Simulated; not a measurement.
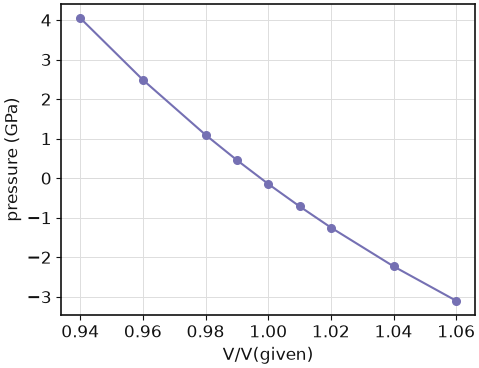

The picture above shows the pressure against V/V(given).

How it was computed, with an electronic-structure code: periodic Kohn-Sham DFT of a crystal at fixed atoms, scaled to the stated factor times the given cell; pressure positive in compression. Level: PBEsol.

### For which of these solids was it computed?
A. K, Im-3m (No. 229), 71.8 Å³/atom
B. InSe, C2/m (No. 12), 26.1 Å³/atom
C. CuCl, P6_3mc (No. 186), 21.3 Å³/atom
D. SnO, P4/nmm (No. 129), 17.5 Å³/atom

B, InSe: pressure from −3.100 GPa to 4.049 GPa. The others give: CuCl, pressure from −7.297 GPa to −3.737 GPa; SnO, pressure from −4.9 GPa to 6.7 GPa; K, pressure from −0.219 GPa to 0.214 GPa.

For CuCl, limits of the calculation: PAW files made with PBE; small gap, it may come from the mesh; the volumes run don't bracket the minimum of the energy, so any equilibrium value is extrapolated; the atomic fractions, and in a volume scan the shape, are frozen while scaling, which makes layered, chain and framework solids too stiff.

For InSe, limits of the calculation: field gradient without spin-orbit coupling on heavy atoms; the atomic fractions, and in a volume scan the shape, are frozen while scaling, which makes layered, chain and framework solids too stiff.

For SnO, limits of the calculation: PAW files made with PBE; field gradient without spin-orbit coupling on heavy atoms; no gap: field gradients move with the k mesh; small gap, it may come from the mesh; the atomic fractions, and in a volume scan the shape, are frozen while scaling, which makes layered, chain and framework solids too stiff.

Cost: 35 timed runs behind this needed 2.6 to 58 s of wall time each (median 17 s), on one thread of Arm Neoverse V2 or Intel Xeon Platinum 8488C (Sapphire Rapids). Launch command of the longest: `dft run input.yaml --threads 1 --pin off --max-ram 6144MiB --backend cpu --events-out ev --progress --plain --runs-dir out`. The hosts were shared, so the times are rough. The program was a development build.
